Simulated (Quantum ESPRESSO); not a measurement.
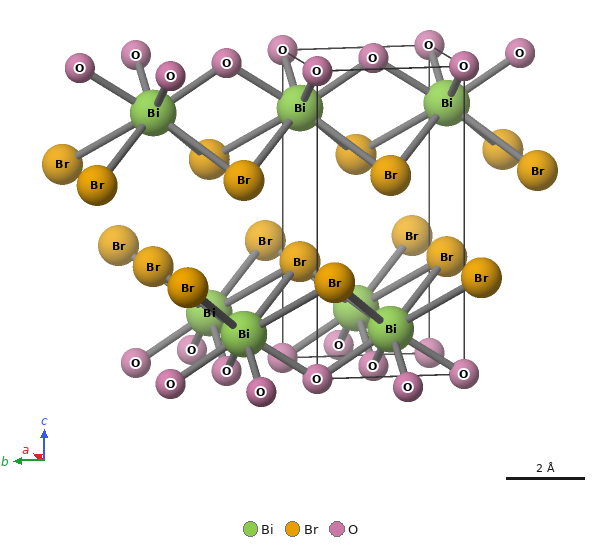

The structure as given in the input (ball-and-stick view of the cell of the calculation, repeated 1 × 2 × 1, seen at an oblique angle; bonded neighbours outside the cell are drawn too). An atom can appear more than once, as a periodic image.

# Electronic-structure run of BiBrO (part 1 of 2)

System: BiBrO (P4/nmm, 6 atoms in the cell).
Method: Kohn-Sham DFT of a periodic cell, LDA, PseudoDojo 0.4.1 SR LDA standard, no spin polarisation (Quantum ESPRESSO 7.5).

The structure derives from an entry of the Crystallography Open Database.

Output
```
This program is part of the open-source Quantum ESPRESSO suite
     for quantum simulation of materials; please cite
         "P. Giannozzi et al., J. Phys.:Condens. Matter 21 395502 (2009);
         "P. Giannozzi et al., J. Phys.:Condens. Matter 29 465901 (2017);
         "P. Giannozzi et al., J. Chem. Phys. 152 154105 (2020);
          URL
     in publications or presentations arising from this work. More details at

     Message from routine setup:
     using ibrav=0 with symmetry is DISCOURAGED, use correct ibrav instead

     K-points division:     npool     =       2
     Subspace diagonalization in iterative solution of the eigenvalue problem:
     a serial algorithm will be used

     G-vector sticks info
     --------------------
     sticks:   dense  smooth     PW     G-vecs:    dense   smooth      PW
     Sum        1473    1473    421                87033    87033   13019

     Using Slab Decomposition

     bravais-lattice index     =            0
     lattice parameter (alat)  =       8.0000  a.u.
     unit-cell volume          =     835.8571 (a.u.)^3
     number of atoms/cell      =            6
     number of atomic types    =            3
     number of electrons       =        56.00
     number of Kohn-Sham states=           38
     kinetic-energy cutoff     =      84.0000  Ry
     charge density cutoff     =     336.0000  Ry
     scf convergence threshold =      1.2E-09
     mixing beta               =       0.5000
     number of iterations used =            8  plain     mixing
     Exchange-correlation= SLA  PW   NOGX NOGC
                           (   1   4   0   0   0   0   0)

     celldm(1)=   8.000000  celldm(2)=   0.000000  celldm(3)=   0.000000
     celldm(4)=   0.000000  celldm(5)=   0.000000  celldm(6)=   0.000000

     crystal axes: (cart. coord. in units of alat)
               a(1) = (   0.925021   0.000000   0.000000 )
               a(2) = (   0.000000   0.925021   0.000000 )
               a(3) = (   0.000000   0.000000   1.907915 )

     reciprocal axes: (cart. coord. in units 2 pi/alat)
               b(1) = (  1.081057  0.000000  0.000000 )
               b(2) = (  0.000000  1.081057  0.000000 )
               b(3) = (  0.000000  0.000000  0.524132 )

     PseudoPot. # 1 for Bi read from file:
     Bi.upf
     Pseudo is Norm-conserving + core correction, Zval = 15.0
     Generated using ONCVPSP code by D. R. Hamann
     Using radial grid of 1454 points,  6 beta functions with:
                l(1) =   0
                l(2) =   0
                l(3) =   1
                l(4) =   1
                l(5) =   2
                l(6) =   2

     PseudoPot. # 2 for Br read from file:
     Br.upf
     Pseudo is Norm-conserving + core correction, Zval =  7.0
     Generated using ONCVPSP code by D. R. Hamann
     Using radial grid of 1084 points,  6 beta functions with:
                l(1) =   0
                l(2) =   0
                l(3) =   1
                l(4) =   1
                l(5) =   2
                l(6) =   2

     PseudoPot. # 3 for O  read from file:
     O.upf
     Pseudo is Norm-conserving + core correction, Zval =  6.0
     Generated using ONCVPSP code by D. R. Hamann
     Using radial grid of  926 points,  5 beta functions with:
                l(1) =   0
                l(2) =   0
                l(3) =   1
                l(4) =   1
                l(5) =   2

     atomic species   valence    mass     pseudopotential
     Bi               15.00   208.98040     Bi( 1.00)
     Br                7.00    79.90400     Br( 1.00)
     O                 6.00    15.99900     O ( 1.00)

     16 Sym. Ops., with inversion, found ( 8 have fractional translation)

   Cartesian axes

     site n.     atom                  positions (alat units)
         1        Bi     tau(   1) = (   0.4625105   0.0000000   1.6140959  )
         2        Bi     tau(   2) = (   0.0000000   0.4625105   0.2938189  )
         3        Br     tau(   3) = (   0.4625105   0.0000000   0.6620464  )
         4        Br     tau(   4) = (   0.0000000   0.4625105   1.2458683  )
         5        O      tau(   5) = (   0.4625105   0.4625105   0.0000000  )
         6        O      tau(   6) = (   0.0000000   0.0000000   0.0000000  )

     number of k points=    30  Fermi-Dirac smearing, width (Ry)=  0.0037
                       cart. coord. in units 2pi/alat
        k(    1) = (   0.0000000   0.0000000   0.0000000), wk =   0.0102041
        k(    2) = (   0.0000000   0.0000000   0.1310331), wk =   0.0204082
        k(    3) = (   0.0000000   0.0000000  -0.2620662), wk =   0.0102041
        k(    4) = (   0.0000000   0.1544367   0.0000000), wk =   0.0408163
        k(    5) = (   0.0000000   0.1544367   0.1310331), wk =   0.0816327
        k(    6) = (   0.0000000   0.1544367  -0.2620662), wk =   0.0408163
        k(    7) = (   0.0000000   0.3088733   0.0000000), wk =   0.0408163
        k(    8) = (   0.0000000   0.3088733   0.1310331), wk =   0.0816327
        k(    9) = (   0.0000000   0.3088733  -0.2620662), wk =   0.0408163
        k(   10) = (   0.0000000   0.4633100   0.0000000), wk =   0.0408163
        k(   11) = (   0.0000000   0.4633100   0.1310331), wk =   0.0816327
        k(   12) = (   0.0000000   0.4633100  -0.2620662), wk =   0.0408163
        k(   13) = (   0.1544367   0.1544367   0.0000000), wk =   0.0408163
        k(   14) = (   0.1544367   0.1544367   0.1310331), wk =   0.0816327
        k(   15) = (   0.1544367   0.1544367  -0.2620662), wk =   0.0408163
        k(   16) = (   0.1544367   0.3088733   0.0000000), wk =   0.0816327
        k(   17) = (   0.1544367   0.3088733   0.1310331), wk =   0.1632653
        k(   18) = (   0.1544367   0.3088733  -0.2620662), wk =   0.0816327
        k(   19) = (   0.1544367   0.4633100   0.0000000), wk =   0.0816327
        k(   20) = (   0.1544367   0.4633100   0.1310331), wk =   0.1632653
        k(   21) = (   0.1544367   0.4633100  -0.2620662), wk =   0.0816327
        k(   22) = (   0.3088733   0.3088733   0.0000000), wk =   0.0408163
        k(   23) = (   0.3088733   0.3088733   0.1310331), wk =   0.0816327
        k(   24) = (   0.3088733   0.3088733  -0.2620662), wk =   0.0408163
        k(   25) = (   0.3088733   0.4633100   0.0000000), wk =   0.0816327
        k(   26) = (   0.3088733   0.4633100   0.1310331), wk =   0.1632653
        k(   27) = (   0.3088733   0.4633100  -0.2620662), wk =   0.0816327
        k(   28) = (   0.4633100   0.4633100   0.0000000), wk =   0.0408163
        k(   29) = (   0.4633100   0.4633100   0.1310331), wk =   0.0816327
        k(   30) = (   0.4633100   0.4633100  -0.2620662), wk =   0.0408163

     Dense  grid:    87033 G-vectors     FFT dimensions: (  48,  48,  90)

     Initial potential from superposition of free atoms

     starting charge      55.9986, renormalised to      56.0000
     Starting wfcs are   34 randomized atomic wfcs +    4 random wfcs

     Self-consistent Calculation

     iteration #  1     ecut=    84.00 Ry     beta= 0.50
     Davidson diagonalization with overlap
     ethr =  1.00E-02,  avg # of iterations =  7.7

     total energy              =    -456.55164477 Ry
     estimated scf accuracy    <       1.21176800 Ry

     iteration #  2     ecut=    84.00 Ry     beta= 0.50
     Davidson diagonalization with overlap
     ethr =  2.16E-03,  avg # of iterations =  2.1

     total energy              =    -456.65048049 Ry
     estimated scf accuracy    <       1.86599997 Ry

     iteration #  3     ecut=    84.00 Ry     beta= 0.50
     Davidson diagonalization with overlap
     ethr =  2.16E-03,  avg # of iterations =  2.1

     total energy              =    -457.00440795 Ry
     estimated scf accuracy    <       0.25592689 Ry

     iteration #  4     ecut=    84.00 Ry     beta= 0.50
     Davidson diagonalization with overlap
     ethr =  4.57E-04,  avg # of iterations =  2.4

     total energy              =    -457.03076595 Ry
     estimated scf accuracy    <       0.01102987 Ry

     iteration #  5     ecut=    84.00 Ry     beta= 0.50
     Davidson diagonalization with overlap
     ethr =  1.97E-05,  avg # of iterations =  4.6

     total energy              =    -457.03282784 Ry
     estimated scf accuracy    <       0.00525777 Ry

     iteration #  6     ecut=    84.00 Ry     beta= 0.50
     Davidson diagonalization with overlap
     ethr =  9.39E-06,  avg # of iterations =  1.3

     total energy              =    -457.03353766 Ry
     estimated scf accuracy    <       0.00001901 Ry

     iteration #  7     ecut=    84.00 Ry     beta= 0.50
     Davidson diagonalization with overlap
     ethr =  3.39E-08,  avg # of iterations =  3.4

     total energy              =    -457.03354710 Ry
     estimated scf accuracy    <       0.00000285 Ry

     iteration #  8     ecut=    84.00 Ry     beta= 0.50
     Davidson diagonalization with overlap
     ethr =  5.09E-09,  avg # of iterations =  2.0

     total energy              =    -457.03354648 Ry
     estimated scf accuracy    <       0.00000518 Ry

     iteration #  9     ecut=    84.00 Ry     beta= 0.50
     Davidson diagonalization with overlap
     ethr =  5.09E-09,  avg # of iterations =  2.0

     total energy              =    -457.03354739 Ry
     estimated scf accuracy    <       0.00000014 Ry

     iteration # 10     ecut=    84.00 Ry     beta= 0.50
     Davidson diagonalization with overlap
     ethr =  2.43E-10,  avg # of iterations =  1.8

     total energy              =    -457.03354739 Ry
     estimated scf accuracy    <       0.00000002 Ry

     iteration # 11     ecut=    84.00 Ry     beta= 0.50
     Davidson diagonalization with overlap
     ethr =  3.93E-11,  avg # of iterations =  2.0

     End of self-consistent calculation

          k = 0.0000 0.0000 0.0000 ( 10817 PWs)   bands (ev):

   -14.6762 -14.4904 -14.4904 -14.4775 -14.4675 -14.4421 -14.4153 -14.4153
   -14.4129 -14.3829 -11.0851  -8.4196  -6.3229  -6.1163  -2.3339   0.0457
     2.5539   2.5539   5.3894   5.5295   5.5295   5.6321   6.2039   6.3291
     6.3291   6.6015   6.6015   6.6613   9.6127  10.5214  12.1993  12.1993
    13.8662  13.8662  14.1637  15.3478  15.6435  16.3016

          k = 0.0000 0.0000 0.1310 ( 10877 PWs)   bands (ev):

   -14.6762 -14.4904 -14.4904 -14.4775 -14.4676 -14.4421 -14.4153 -14.4153
   -14.4129 -14.3829 -11.0843  -8.4196  -6.4335  -5.9931  -2.3410   0.0207
     2.5590   2.5590   5.3891   5.4939   5.5009   5.5009   6.1964   6.1964
     6.3048   6.7873   6.7873   6.9393   9.4853  10.1518  12.1112  12.1112
    13.9050  13.9050  14.2921  15.4012  15.8301  16.9331

          k = 0.0000 0.0000-0.2621 ( 10852 PWs)   bands (ev):

   -14.6762 -14.4904 -14.4904 -14.4775 -14.4676 -14.4421 -14.4154 -14.4154
   -14.4129 -14.3829 -11.0835  -8.4196  -6.5013  -5.9125  -2.3482  -0.0040
     2.5641   2.5641   5.3888   5.3928   5.4709   5.4709   6.1263   6.1263
     6.4064   6.9128   6.9128   7.2144   9.4296   9.7012  12.0262  12.0262
    13.9398  13.9398  14.4962  15.0939  16.9258  17.1558

          k = 0.0000 0.1544 0.0000 ( 10871 PWs)   bands (ev):

   -14.6706 -14.4884 -14.4883 -14.4691 -14.4662 -14.4422 -14.4360 -14.4305
   -14.4025 -14.3852 -10.9395  -8.5155  -6.2558  -6.0540  -2.4326  -0.2290
     2.5886   2.6888   4.7755   5.3764   5.4363   5.5050   5.5768   6.3970
     6.6006   6.6559   6.9089   6.9565  10.2937  10.8464  11.7811  12.1039
    13.1809  13.6814  14.9547  15.5010  16.0727  16.9465

          k = 0.0000 0.1544 0.1310 ( 10872 PWs)   bands (ev):

   -14.6706 -14.4883 -14.4883 -14.4690 -14.4662 -14.4421 -14.4361 -14.4305
   -14.4025 -14.3852 -10.9387  -8.5155  -6.3536  -5.9476  -2.4262  -0.2645
     2.5698   2.6934   4.8336   5.3624   5.3950   5.4328   5.7999   6.2595
     6.5396   6.7555   6.8252   7.1319  10.1826  10.5541  11.9730  12.0699
    13.1332  13.6587  14.9477  15.9393  16.0119  17.3972

          k = 0.0000 0.1544-0.2621 ( 10870 PWs)   bands (ev):

   -14.6705 -14.4883 -14.4883 -14.4690 -14.4662 -14.4421 -14.4361 -14.4306
   -14.4025 -14.3852 -10.9379  -8.5155  -6.4153  -5.8772  -2.4196  -0.3000
     2.5514   2.6980   4.8994   5.3478   5.3740   5.3829   6.1355   6.1805
     6.2019   6.9169   6.9370   7.1033  10.0643  10.3549  12.0352  12.0813
    13.0812  13.6368  14.9599  15.9202  16.9187  17.3043

          k = 0.0000 0.3089 0.0000 ( 10856 PWs)   bands (ev):

   -14.6569 -14.5180 -14.4829 -14.4814 -14.4527 -14.4482 -14.4453 -14.4224
   -14.3966 -14.3902 -10.5347  -8.8222  -6.0866  -5.9160  -2.5538  -0.9476
     2.7220   3.0732   4.0646   4.7861   4.8385   4.9366   5.7322   6.5745
     6.7889   6.8466   7.0467   7.2801  11.2693  11.6443  11.6468  11.9293
    12.3677  13.1145  15.6326  16.2558  16.7139  17.1919

          k = 0.0000 0.3089 0.1310 ( 10873 PWs)   bands (ev):

   -14.6569 -14.5180 -14.4829 -14.4815 -14.4528 -14.4483 -14.4452 -14.4223
   -14.3966 -14.3902 -10.5340  -8.8222  -6.1500  -5.8527  -2.5285  -0.9852
     2.7053   3.0766   4.1866   4.6331   4.8539   4.9342   5.9519   6.4686
     6.7810   6.8997   6.9249   7.2428  11.3331  11.4170  11.8239  11.9801
    12.2776  13.0427  15.9697  16.1574  16.9551  17.4893

          k = 0.0000 0.3089-0.2621 ( 10854 PWs)   bands (ev):

   -14.6569 -14.5180 -14.4829 -14.4816 -14.4528 -14.4483 -14.4451 -14.4223
   -14.3966 -14.3902 -10.5332  -8.8221  -6.1935  -5.8093  -2.5019  -1.0237
     2.6880   3.0799   4.3592   4.5686   4.7348   4.9318   6.3116   6.4013
     6.5645   6.7975   6.9720   7.2185  11.2763  11.4389  12.0281  12.0285
    12.0396  12.9618  16.0171  16.5981  17.0568  17.8467

          k = 0.0000 0.4633 0.0000 ( 10892 PWs)   bands (ev):

   -14.6321 -14.5853 -14.4748 -14.4714 -14.4636 -14.4611 -14.4187 -14.4092
   -14.3949 -14.3937  -9.9569  -9.3358  -5.9065  -5.8338  -2.3784  -1.7835
     2.9678   3.3976   3.6469   4.3117   4.4839   4.5603   6.0677   6.5559
     6.7753   6.8666   7.1621   7.2796  11.4308  11.8032  11.9614  12.4053
    12.4892  12.5299  15.7474  16.2447  16.3262  16.5144

          k = 0.0000 0.4633 0.1310 ( 10862 PWs)   bands (ev):

   -14.6321 -14.5853 -14.4748 -14.4715 -14.4636 -14.4612 -14.4186 -14.4092
   -14.3949 -14.3937  -9.9564  -9.3355  -5.9286  -5.8168  -2.3598  -1.7960
     3.0256   3.5117   3.6487   4.2846   4.3120   4.4274   6.2486   6.5444
     6.7342   6.8991   7.1245   7.3349  11.3702  11.7267  12.0160  12.3855
    12.3882  12.5030  16.1098  16.4669  16.5885  16.7517

          k = 0.0000 0.4633-0.2621 ( 10864 PWs)   bands (ev):

   -14.6321 -14.5853 -14.4749 -14.4716 -14.4636 -14.4612 -14.4185 -14.4091
   -14.3949 -14.3937  -9.9559  -9.3353  -5.9454  -5.8050  -2.3404  -1.8093
     3.0944   3.6505   3.6821   4.1487   4.1820   4.3124   6.4360   6.5312
     6.7052   6.9195   7.0734   7.3806  11.3386  11.6234  12.0818  12.2971
    12.3600  12.4699  16.5583  16.6894  16.8781  17.1464

          k = 0.1544 0.1544 0.0000 ( 10857 PWs)   bands (ev):

   -14.6670 -14.4852 -14.4834 -14.4801 -14.4634 -14.4543 -14.4374 -14.4143
   -14.4117 -14.3880 -10.8005  -8.5905  -6.1929  -5.9967  -2.5282  -0.4742
     2.3847   3.0443   4.5372   4.8906   5.1656   5.4563   5.8701   5.9714
     6.6190   6.7920   7.1166   7.2053  10.7645  11.1643  11.1664  12.5393
    13.0300  13.2131  15.3969  15.5422  16.5440  16.8533

          k = 0.1544 0.1544 0.1310 ( 10858 PWs)   bands (ev):

   -14.6670 -14.4852 -14.4834 -14.4801 -14.4633 -14.4543 -14.4374 -14.4143
   -14.4117 -14.3880 -10.7997  -8.5905  -6.2787  -5.9055  -2.5142  -0.5109
     2.3677   3.0547   4.4944   4.8249   5.1862   5.7673   5.8696   6.0211
     6.6164   6.7988   6.8487   7.2194  10.6112  10.9135  11.5378  12.4181
    13.0753  13.1154  15.4011  15.9935  16.5419  17.2304

          k = 0.1544 0.1544-0.2621 ( 10868 PWs)   bands (ev):
```

Time and hardware: the LDA band structure behind this (6 atoms in its input) took 5.6 min on 2 MPI ranks of Arm Neoverse V1. The host was shared with other jobs, which can slow a run.
